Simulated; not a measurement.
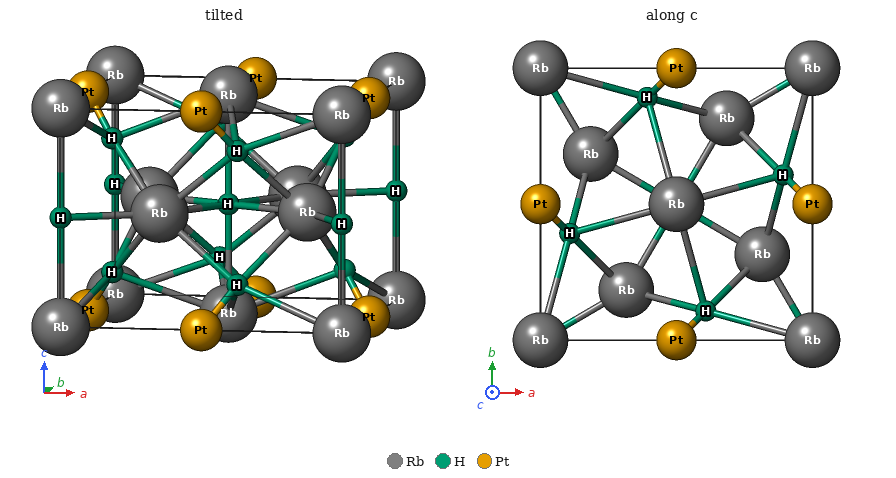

Structure drawing (ball-and-stick), viewed slightly off an axis and along the c axis. Thin lines show the conventional unit cell, with boundary atoms drawn in all their periodic places.

Rb$_{3}$H$_{5}$Pt, space group P4/mbm (No. 127), a = 7.738 Å, b = 7.738 Å, c = 5.947 Å, α = 90.00°, β = 90.00°, γ = 90.00°. The model was built from a structure listed in the Materials Project. Earlier steps of the study may have refined or changed the cell and positions. It was run through an electronic-structure code as a DFT input.

This one geometry was computed with an electronic-structure code (DFT, plane waves, PAW) at five levels of theory: PBE with spin-orbit coupling, HSE06, r2SCAN, PBE0 and PBE. It was relaxed beforehand with r2SCAN.

### How does the band gap change with the level of theory?

PBE with spin-orbit coupling: a gap of 2.65 eV, indirect; PBE: a gap of 2.67 eV, indirect; r2SCAN: a gap of 3.02 eV, indirect; HSE06: a gap of 3.68 eV, indirect; PBE0: a gap of 4.40 eV, indirect.

### Collect the results in a table.

| level | cutoff (eV) | k-mesh of the run's cell | gap (eV) | pressure (GPa) |
| --- | --- | --- | --- | --- |
| PBE with spin-orbit coupling | 420 | 4×4×4 | 2.65 | 0.9 |
| HSE06 | 420 | 2×2×4 | 3.68 | 0.4 |
| r2SCAN | 500 | 4×4×4 | 3.02 | 0.0 |
| PBE0 | 420 | 2×2×4 | 4.40 | 0.4 |
| PBE | 420 | 4×4×4 | 2.67 | 1.0 |

Gaps are taken on the k-mesh, the band path or extra points of each run.

Cost: 5 timed runs behind this (inputs of 18 atoms) took 22 s to 2.4 min of wall time each (median 43 s), on one NVIDIA H100 GPU, with 4 threads of AMD EPYC 7R13 (Zen 3). Among them: r2SCAN single point, 42 s; PBE band structure, 43 s; PBE0 single point, 52 s; HSE06 single point, 2.4 min. The times give a sense of scale, and aren't a controlled comparison. The hosts were shared, so the times are rough. The program was a development build.
